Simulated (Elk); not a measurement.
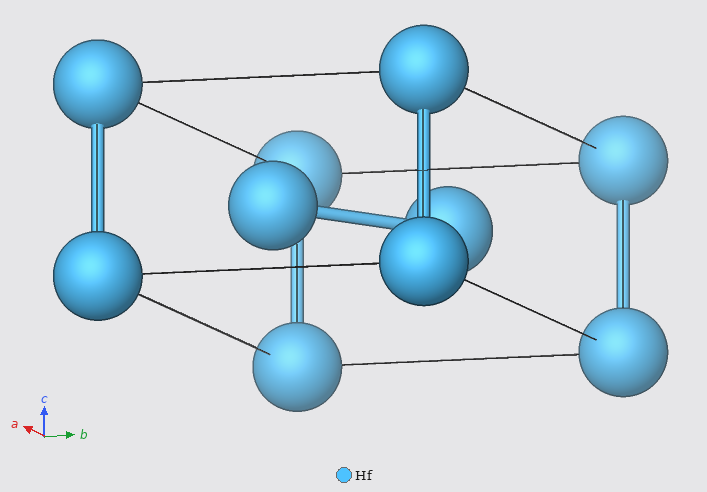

The image is a ball-and-stick drawing of a crystal, viewed from a general direction. The wireframe shows the conventional unit cell.

**What is the number of atoms per cell?**

3 (hafnium), counting shared atoms by their share.

**What are the crystal system and the lattice centring?**

Primitive hexagonal.

**State the space group and its number.**

P6/mmm (No. 191), with Hf on 2d and Hf on 1a.

**Which known structure type is this?**

Ω phase (AlB₂-like).

The initial geometry was a structure listed in the Materials Project. The cell was then strained or its atoms displaced on purpose. It was run through Elk as a DFT input.

Timing: the Elk run behind this (3 atoms in its input) took 89 s of wall time on one thread of Intel Xeon Platinum 8488C (Sapphire Rapids). Launch command: `OMP_NUM_THREADS=1 elk`. The host was shared with other jobs, which can slow a run.
